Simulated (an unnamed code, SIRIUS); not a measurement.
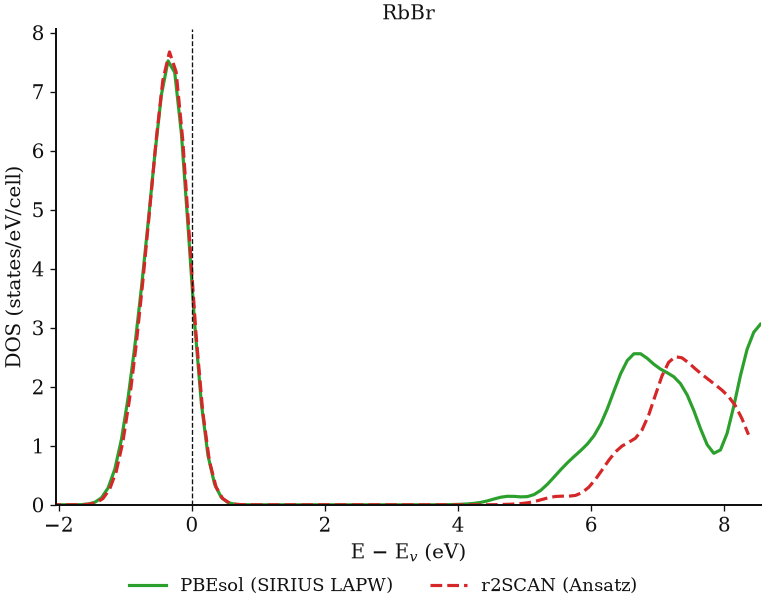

Total densities of states of rocksalt RbBr, space group Fm-3m (No. 225), 2 atoms in the primitive cell (cubic a = 6.854 Å), by two methods on the same cell. The DOS curves are built from the levels of the k mesh with Gaussians 0.55 eV wide, which also blur the band edges; ripples of that width can come from the mesh. Each is counted from its own valence-band top.

### How do the methods compare?

PBEsol (SIRIUS LAPW) gives a gap of 4.22 eV and r2SCAN (unnamed code) gives a gap of 4.97 eV.

Settings. PBEsol (SIRIUS LAPW): all-electron FP-LAPW, no spin polarisation, no spin-orbit coupling, 7×7×7 k mesh, Fermi-Dirac smearing of 0.05 eV (SIRIUS 7.12.0). r2SCAN (unnamed code): unnamed-code PAW, no spin polarisation, no spin-orbit coupling, 7×7×7 k mesh, 500 eV cutoff, Fermi-Dirac smearing of 0.05 eV (unnamed code).

Gaps are the smallest over all k points computed. The two runs differ in program as well. Spin-orbit coupling is left out, which matters for Br. LDA, GGA and most meta-GGA functionals understate gaps. r2SCAN (unnamed code): the PAW data sets were made with another functional.

Wall time with 2 atoms in the input: r2SCAN band structure in the unnamed code, 2.8 s on 2 threads, on Intel Xeon 6975P-C (Granite Rapids). The hosts were shared with other jobs. The unnamed code was a development build.
